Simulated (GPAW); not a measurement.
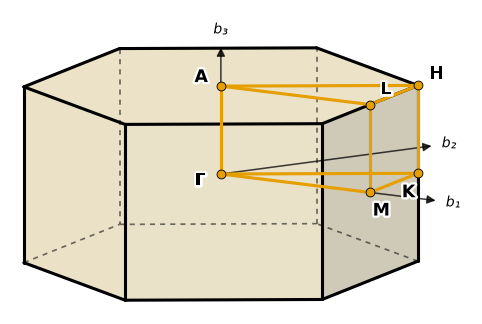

For MnI2, an entry of the Crystallography Open Database, as set up for an electronic-structure calculation: the figure shows the first Brillouin zone with its special points and a band path. Geometry calculated from the standardised cell; symmetry tolerance 0.002 Å.

Labels and path follow the convention of Hinuma et al. (2017), as computed by seekpath; the arrows show the directions of the reciprocal primitive vectors b₁, b₂, b₃.

**What lattice type do the shape and the labels point to?**

A primitive hexagonal lattice (hP; extended symbol hP2). The zone is a hexagonal prism in its combinatorial type: 8 faces (6 with 4 edges, 2 with 6 edges), 18 edges, 12 vertices.

**Write the standard path through the labelled points.**

Γ–M–K–Γ–A–L–H–A | L–M | H–K

The PBE single point behind this (3 atoms in its input) took 91 s of wall time on one thread of Arm Neoverse V1. The host was shared, so the time is rough.
